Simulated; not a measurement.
**Al4Ga4HN8: geometry relaxation (part 3 of 3)**

Continued. System: Al4Ga4HN8 (defect cell, 17 atoms in the cell). Method: DFT PBE, scalar-relativistic, plane waves, PAW, spin-polarised; cutoff 420 eV, 1×1×1 k-mesh, Gaussian smearing of 0.01 eV, collinear spins. The structure derives from a Materials Project entry. It belongs to a series of runs on one base structure; here: H interstitial, charge +0, atoms relaxed at the host's cell.

Geometry of the input (Å; fractional positions):
```
0.0000  0.0000  -5.1428
3.1722  -5.4944  0.0000
-6.3444  0.0000  0.0000
Al 0.0007  0.0000  0.0000
Al 0.0007  0.5000  0.0000
Al 0.0007  0.0000  0.5000
Al 0.0007  0.5000  0.5000
Ga 0.5027  0.3333  0.1667
Ga 0.5027  0.8333  0.1667
Ga 0.5027  0.3333  0.6667
Ga 0.5027  0.8333  0.6667
N  0.8883  0.3333  0.1667
N  0.8883  0.8333  0.1667
N  0.8883  0.3333  0.6667
N  0.8883  0.8333  0.6667
N  0.3718  0.0000  0.0000
N  0.3718  0.5000  0.0000
N  0.3718  0.0000  0.5000
N  0.3718  0.5000  0.5000
H  0.7083  0.6875  0.8438
```

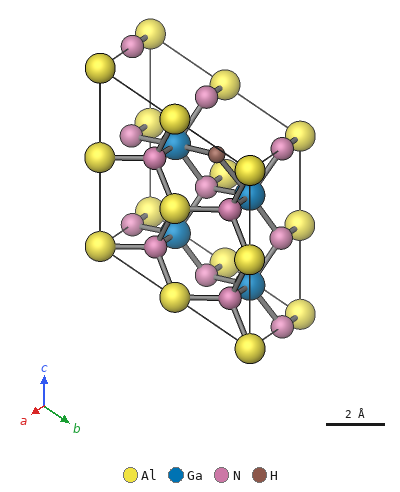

*The geometry at step 4 of the log (ball-and-stick view of the cell of the calculation, seen slightly off an axis).*

## Output, continued
```
--- Forces (eV/Å), atoms counted from 1 ---
  atom   1  Al     0.00000000     0.00047038    -0.00374152
  atom   2  Al     0.00034013    -0.00027215    -0.00379662
  atom   3  Al    -0.00000000    -0.00002618    -0.00467004
  atom   4  Al    -0.00034013    -0.00027215    -0.00379662
  atom   5  Ga    -0.00000000    -0.00007758     0.00277084
  atom   6  Ga     0.00051777     0.00045677     0.00288465
  atom   7  Ga    -0.00000000    -0.00069907     0.00260351
  atom   8  Ga    -0.00051777     0.00045677     0.00288465
  atom   9  N      0.00000000     0.00009541     0.00096537
  atom  10  N     -0.00019163    -0.00010825     0.00130577
  atom  11  N      0.00000000     0.00028160     0.00148790
  atom  12  N      0.00019163    -0.00010825     0.00130577
  atom  13  N     -0.00000000    -0.00108693    -0.00031090
  atom  14  N     -0.00099619     0.00042989    -0.00034899
  atom  15  N      0.00000000     0.00012228     0.00112032
  atom  16  N      0.00099619     0.00042989    -0.00034899
  atom  17  H     -0.00000000    -0.00009450    -0.00039718
  max |Σ_I F_I| component: 8.21e-5 eV/Å
--- Band table (eV) ---
  k-point 0 ↑: bands = ["-7.1591", "-6.2550", "-6.1821", "-6.1821", "-5.9375", "-5.4592", "-5.4592", "-5.4234", "-4.9806", "-4.9806", "-4.9143", "-4.8883", "-4.8883", "-4.8811", "-4.8266", "-4.8266", "-4.7285", "-4.7285", "-4.7040", "-4.6007", "-4.6007", "-4.1521", "-4.1520", "-4.0863", "-3.8799", "-3.4196", "-3.2160", "-3.2160", "1.0772", "2.1706", "2.4168", "2.4168", "3.6286", "3.7385", "3.7386", "4.6022", "4.6072", "4.6072", "5.5856", "5.9470", "5.9470", "6.0121", "6.3697", "6.3697", "7.2610", "7.2610", "7.5275", "7.5275", "7.5818", "8.2432", "8.4527", "8.4527", "8.5729", "11.5546", "13.4464", "13.4464", "13.5640", "13.6408", "14.0125", "14.0125", "14.5954", "14.7362", "14.7363", "17.4809", "17.9711", "17.9712", "18.1369", "18.2355", "18.2355", "18.3841"]
  k-point 0 ↓: bands = ["-7.0741", "-6.2023", "-6.1423", "-6.1423", "-5.8857", "-5.4059", "-5.4059", "-5.3857", "-4.9708", "-4.9707", "-4.9128", "-4.8869", "-4.8869", "-4.8792", "-4.8236", "-4.8236", "-4.7221", "-4.7221", "-4.7052", "-4.5921", "-4.5921", "-4.1046", "-4.1046", "-4.0514", "-3.8385", "-3.3156", "-3.1758", "-3.1758", "1.4766", "2.2388", "2.4390", "2.4390", "3.7140", "3.7680", "3.7680", "4.6947", "4.6947", "4.7047", "5.9939", "5.9971", "5.9971", "6.0554", "6.4633", "6.4634", "7.3179", "7.3179", "7.5722", "7.5722", "7.6294", "8.3792", "8.5020", "8.5020", "9.5413", "11.7479", "13.4762", "13.4762", "13.6249", "13.7220", "14.0790", "14.0790", "14.6701", "14.8125", "14.8125", "17.6180", "18.0246", "18.0247", "18.2267", "18.3330", "18.3330", "18.5651"]
--- Relaxed structure (6 steps of the walk, 6 accepted, 0 SCFs on fresh bases) ---
  F+E_penalty+E_count = -20377.68011474 eV   max|allowed force component| = 4.665e-3 eV/Å
  atoms:
    - { symbol: Al, position: [0.0018338259430493384, 0.002612546477944604, 0.0013062732389722972] }
    - { symbol: Al, position: [0.001832056610093006, 0.5005339466536454, 0.001305416995948272] }
    - { symbol: Al, position: [0.007200609669419954, 0.0012253876440780184, 0.500612693822039] }
    - { symbol: Al, position: [0.0018320566100930066, 0.5005339466536453, 0.49922852965769715] }
    - { symbol: Ga, position: [0.49799396215407965, 0.33455903819855526, 0.16727951909927763] }
    - { symbol: Ga, position: [0.5007048591418086, 0.8330011047608846, 0.16416080730382226] }
    - { symbol: Ga, position: [0.5006965631502188, 0.3376779081122626, 0.6688389540561313] }
    - { symbol: Ga, position: [0.5007048591418086, 0.8330011047608844, 0.6688402974570624] }
    - { symbol: N, position: [0.8902981173444006, 0.3345612625010804, 0.16728063125054024] }
    - { symbol: N, position: [0.9033542876308782, 0.8356887330342467, 0.1695366071714344] }
    - { symbol: N, position: [0.903358472722592, 0.3323029527534917, 0.6661514763767459] }
    - { symbol: N, position: [0.9033542876308782, 0.8356887330342466, 0.6661521258628124] }
    - { symbol: N, position: [0.3675936653771777, 0.005053239791273634, 0.0025266198956368125] }
    - { symbol: N, position: [0.36759119766320725, 0.49931211534259745, 0.002527326323874257] }
    - { symbol: N, position: [0.3783151770692782, 0.0012268714865236096, 0.5006134357432619] }
    - { symbol: N, position: [0.36759119766320725, 0.4993121153425973, 0.49678478901872325] }
    - { symbol: H, position: [0.6684780977778104, 0.6678756598520418, 0.833937829926021] }
--- Löwdin populations: 17 sites ---
  site symbol       q [e]    m [muB]
     0     Al      1.8339    -0.0010
     1     Al      1.8339    -0.0010
     2     Al      1.8465     0.0299
     3     Al      1.8339    -0.0010
     4     Ga     12.2323     0.0220
     5     Ga     12.2451    -0.0141
     6     Ga     12.2451    -0.0141
     7     Ga     12.2451    -0.0141
     8      N      5.9722     0.0290
     9      N      5.9708     0.0828
    10      N      5.9708     0.0828
    11      N      5.9708     0.0828
    12      N      5.8480     0.0572
    13      N      5.8480     0.0573
    14      N      5.8079     0.0809
    15      N      5.8480     0.0573
    16      H      1.0062     0.4567
  spilling = 0.004205 (of n_electrons = 105.000000)
```

## File populations.tsv
```
# site	symbol	l	j	q_up	q_dn
# orbitals = lowdin
# n_electrons = 105.000000
# spilling = 0.004205
0	Al	0_3S	-	0.304506	0.304985
0	Al	1_3P	-	0.611979	0.612476
1	Al	0_3S	-	0.304505	0.304984
1	Al	1_3P	-	0.611980	0.612477
2	Al	0_3S	-	0.335798	0.306393
2	Al	1_3P	-	0.602383	0.601935
3	Al	0_3S	-	0.304505	0.304984
3	Al	1_3P	-	0.611980	0.612477
4	Ga	0_4S	-	0.443767	0.421966
4	Ga	1_4P	-	0.693907	0.694452
4	Ga	2_3D	-	4.989468	4.988698
5	Ga	0_4S	-	0.427627	0.433747
5	Ga	1_4P	-	0.697045	0.707408
5	Ga	2_3D	-	4.990839	4.988448
6	Ga	0_4S	-	0.427623	0.433745
6	Ga	1_4P	-	0.697050	0.707416
6	Ga	2_3D	-	4.990839	4.988448
7	Ga	0_4S	-	0.427627	0.433747
7	Ga	1_4P	-	0.697045	0.707408
7	Ga	2_3D	-	4.990839	4.988448
8	N	0_2S	-	0.704166	0.700548
8	N	1_2P	-	2.296456	2.271026
9	N	0_2S	-	0.722250	0.704283
9	N	1_2P	-	2.304542	2.239699
10	N	0_2S	-	0.722258	0.704287
10	N	1_2P	-	2.304548	2.239677
11	N	0_2S	-	0.722250	0.704283
11	N	1_2P	-	2.304542	2.239699
12	N	0_2S	-	0.701911	0.681736
12	N	1_2P	-	2.250694	2.213628
13	N	0_2S	-	0.701915	0.681738
13	N	1_2P	-	2.250700	2.213614
14	N	0_2S	-	0.684719	0.680562
14	N	1_2P	-	2.259685	2.182898
15	N	0_2S	-	0.701915	0.681738
15	N	1_2P	-	2.250700	2.213614
16	H	0_1S	-	0.731496	0.274749
```

## Trajectory as extended XYZ (Å, eV, eV/Å), 6 frames, from step=1 to step=6
```
17
Lattice="0.0000 0.0000 -5.1428 3.1722 -5.4944 0.0000 -6.3444 0.0000 0.0000" Properties=species:S:1:pos:R:3:forces:R:3 step=1 energy=-20377.48175
Al    0.0000    0.0000   -0.0036    0.0000  -0.1907  -0.1884
Al    1.5861   -2.7472   -0.0036   -0.0740   0.1194  -0.1507
Al   -3.1722    0.0000   -0.0036    0.0000  -0.1196  -0.0940
Al   -1.5861   -2.7472   -0.0036    0.0740   0.1194  -0.1507
Ga    0.0000   -1.8315   -2.5854    0.0000  -0.0171   0.5016
Ga    1.5861   -4.5787   -2.5854    0.1954   0.1512   0.5277
Ga   -3.1722   -1.8315   -2.5854    0.0000  -0.3443   0.3826
Ga   -1.5861   -4.5787   -2.5854   -0.1954   0.1512   0.5277
N     0.0000   -1.8315   -4.5685    0.0000   0.0107  -0.4073
N     1.5861   -4.5787   -4.5685   -0.3007  -0.1615  -0.8848
N    -3.1722   -1.8315   -4.5685    0.0000   0.3444  -0.7947
N    -1.5861   -4.5787   -4.5685    0.3007  -0.1615  -0.8848
N     0.0000    0.0000   -1.9122    0.0000  -0.3307   0.4621
N     1.5861   -2.7472   -1.9122   -0.2263   0.1114   0.3813
N    -3.1722    0.0000   -1.9122    0.0000   0.0395   0.0429
N    -1.5861   -2.7472   -1.9122    0.2263   0.1114   0.3813
H    -3.1722   -3.7774   -3.6428    0.0000   0.1665   0.3482
17
Lattice="0.0000 0.0000 -5.1428 3.1722 -5.4944 0.0000 -6.3444 0.0000 0.0000" Properties=species:S:1:pos:R:3:forces:R:3 step=2 energy=-20377.61826
Al    0.0000   -0.0096   -0.0029    0.0000   0.0168  -0.1045
Al    1.5823   -2.7454   -0.0065   -0.0016  -0.0242  -0.0884
Al   -3.1722   -0.0040   -0.0428    0.0000   0.0150   0.1766
Al   -1.5823   -2.7454   -0.0065    0.0016  -0.0242  -0.0884
Ga    0.0000   -1.8386   -2.5720    0.0000   0.0065   0.3074
Ga    1.5976   -4.5779   -2.5877    0.0081   0.0047   0.2871
Ga   -3.1722   -1.8517   -2.5944    0.0000  -0.0274   0.2904
Ga   -1.5976   -4.5779   -2.5877   -0.0081   0.0047   0.2871
N     0.0000   -1.8352   -4.5683    0.0000   0.0043  -0.2652
N     1.5776   -4.5852   -4.5995   -0.0885  -0.0720  -0.5818
N    -3.1722   -1.8228   -4.6013    0.0000   0.0885  -0.5509
N    -1.5776   -4.5852   -4.5995    0.0885  -0.0720  -0.5818
N     0.0000   -0.0153   -1.8984    0.0000  -0.2251   0.2260
N     1.5810   -2.7495   -1.9029   -0.1957   0.1162   0.2321
N    -3.1722   -0.0065   -1.9453    0.0000   0.0169   0.1055
N    -1.5810   -2.7495   -1.9029    0.1957   0.1162   0.2321
H    -3.1722   -3.7071   -3.5036    0.0000   0.0548   0.1166
17
Lattice="0.0000 0.0000 -5.1428 3.1722 -5.4944 0.0000 -6.3444 0.0000 0.0000" Properties=species:S:1:pos:R:3:forces:R:3 step=3 energy=-20377.67574
Al    0.0000   -0.0157   -0.0133    0.0000   0.0326   0.0604
Al    1.5784   -2.7496   -0.0132    0.0341  -0.0200   0.0555
Al   -3.1722   -0.0065   -0.0475    0.0000   0.0088   0.1661
Al   -1.5784   -2.7496   -0.0132   -0.0341  -0.0200   0.0555
Ga    0.0000   -1.8393   -2.5593    0.0000  -0.0046  -0.0532
Ga    1.5985   -4.5795   -2.5826    0.0489   0.0262   0.0679
Ga   -3.1722   -1.8534   -2.5845    0.0000  -0.0285   0.0890
Ga   -1.5985   -4.5795   -2.5826   -0.0489   0.0262   0.0679
N     0.0000   -1.8381   -4.5806    0.0000  -0.0126  -0.0034
N     1.5761   -4.5919   -4.6407   -0.0217   0.0004  -0.0825
N    -3.1722   -1.8248   -4.6418    0.0000  -0.0009  -0.0847
N    -1.5761   -4.5919   -4.6407    0.0217   0.0004  -0.0825
N     0.0000   -0.0326   -1.8909    0.0000   0.1047  -0.0419
N     1.5660   -2.7426   -1.8914    0.0624  -0.0462  -0.0293
N    -3.1722   -0.0074   -1.9428    0.0000  -0.0025  -0.1087
N    -1.5660   -2.7426   -1.8914   -0.0624  -0.0462  -0.0293
H    -3.1722   -3.6622   -3.4055    0.0000  -0.0178  -0.0463
17
Lattice="0.0000 0.0000 -5.1428 3.1722 -5.4944 0.0000 -6.3444 0.0000 0.0000" Properties=species:S:1:pos:R:3:forces:R:3 step=4 energy=-20377.67923
Al    0.0000   -0.0143   -0.0111    0.0000   0.0038   0.0334
Al    1.5795   -2.7503   -0.0109    0.0088  -0.0025   0.0313
Al   -3.1722   -0.0066   -0.0416    0.0000   0.0023   0.0837
Al   -1.5795   -2.7503   -0.0109   -0.0088  -0.0025   0.0313
Ga    0.0000   -1.8385   -2.5596    0.0000   0.0011  -0.0118
Ga    1.6015   -4.5769   -2.5782   -0.0250  -0.0119   0.0320
Ga   -3.1722   -1.8562   -2.5786    0.0000   0.0323   0.0394
Ga   -1.6015   -4.5769   -2.5782    0.0250  -0.0119   0.0320
N     0.0000   -1.8386   -4.5812    0.0000   0.0033   0.0250
N     1.5757   -4.5917   -4.6434   -0.0074  -0.0024  -0.0285
N    -3.1722   -1.8253   -4.6440    0.0000  -0.0013  -0.0273
N    -1.5757   -4.5917   -4.6434    0.0074  -0.0024  -0.0285
N     0.0000   -0.0268   -1.8896    0.0000  -0.0218  -0.0358
N     1.5687   -2.7443   -1.8894   -0.0143   0.0119  -0.0369
N    -3.1722   -0.0067   -1.9422    0.0000  -0.0060  -0.0876
N    -1.5687   -2.7443   -1.8894    0.0143   0.0119  -0.0369
H    -3.1722   -3.6676   -3.4303    0.0000  -0.0036  -0.0146
17
Lattice="0.0000 0.0000 -5.1428 3.1722 -5.4944 0.0000 -6.3444 0.0000 0.0000" Properties=species:S:1:pos:R:3:forces:R:3 step=5 energy=-20377.68004
Al    0.0000   -0.0144   -0.0094    0.0000  -0.0016   0.0004
Al    1.5796   -2.7502   -0.0094   -0.0019   0.0012   0.0010
Al   -3.1722   -0.0067   -0.0369    0.0000  -0.0008   0.0056
Al   -1.5796   -2.7502   -0.0094    0.0019   0.0012   0.0010
Ga    0.0000   -1.8383   -2.5609    0.0000   0.0009  -0.0047
Ga    1.6001   -4.5773   -2.5741    0.0245   0.0125  -0.0064
Ga   -3.1722   -1.8543   -2.5740    0.0000  -0.0275  -0.0070
Ga   -1.6001   -4.5773   -2.5741   -0.0245   0.0125  -0.0064
N     0.0000   -1.8382   -4.5789    0.0000  -0.0008   0.0066
N     1.5754   -4.5917   -4.6454   -0.0025  -0.0006   0.0008
N    -3.1722   -1.8257   -4.6455    0.0000   0.0021   0.0010
N    -1.5754   -4.5917   -4.6454    0.0025  -0.0006   0.0008
N     0.0000   -0.0280   -1.8904    0.0000   0.0094  -0.0011
N     1.5677   -2.7433   -1.8904    0.0074  -0.0045  -0.0015
N    -3.1722   -0.0068   -1.9448    0.0000   0.0013   0.0002
N    -1.5677   -2.7433   -1.8904   -0.0074  -0.0045  -0.0015
H    -3.1722   -3.6696   -3.4426    0.0000   0.0000   0.0111
17
Lattice="0.0000 0.0000 -5.1428 3.1722 -5.4944 0.0000 -6.3444 0.0000 0.0000" Properties=species:S:1:pos:R:3:forces:R:3 step=6 energy=-20377.68011
Al    0.0000   -0.0144   -0.0094    0.0000   0.0005  -0.0037
Al    1.5795   -2.7502   -0.0094    0.0003  -0.0003  -0.0038
Al   -3.1722   -0.0067   -0.0370    0.0000   0.0000  -0.0047
Al   -1.5795   -2.7502   -0.0094   -0.0003  -0.0003  -0.0038
Ga    0.0000   -1.8382   -2.5611    0.0000  -0.0001   0.0028
Ga    1.6010   -4.5769   -2.5750    0.0005   0.0005   0.0029
Ga   -3.1722   -1.8554   -2.5750    0.0000  -0.0007   0.0026
Ga   -1.6010   -4.5769   -2.5750   -0.0005   0.0005   0.0029
N     0.0000   -1.8382   -4.5786    0.0000   0.0001   0.0010
N     1.5754   -4.5916   -4.6457   -0.0002  -0.0001   0.0013
N    -3.1722   -1.8258   -4.6458    0.0000   0.0003   0.0015
N    -1.5754   -4.5916   -4.6457    0.0002  -0.0001   0.0013
N     0.0000   -0.0278   -1.8905    0.0000  -0.0011  -0.0003
N     1.5679   -2.7434   -1.8904   -0.0010   0.0004  -0.0003
N    -3.1722   -0.0067   -1.9456    0.0000   0.0001   0.0011
N    -1.5679   -2.7434   -1.8904    0.0010   0.0004  -0.0003
H    -3.1722   -3.6696   -3.4378    0.0000  -0.0001  -0.0004
```

Time and hardware: the PBE relaxation behind this (17 atoms in its input) took 13 s of wall time on 4 threads of Arm Neoverse N1, with a peak memory of 0.47 GiB. Launch command: `dft run input.yaml --threads 4 --pin off --max-ram 8192MiB --backend cpu --events-out ev --progress --plain --runs-dir out`. The machine was shared, so the time is rough. The program was a development build.
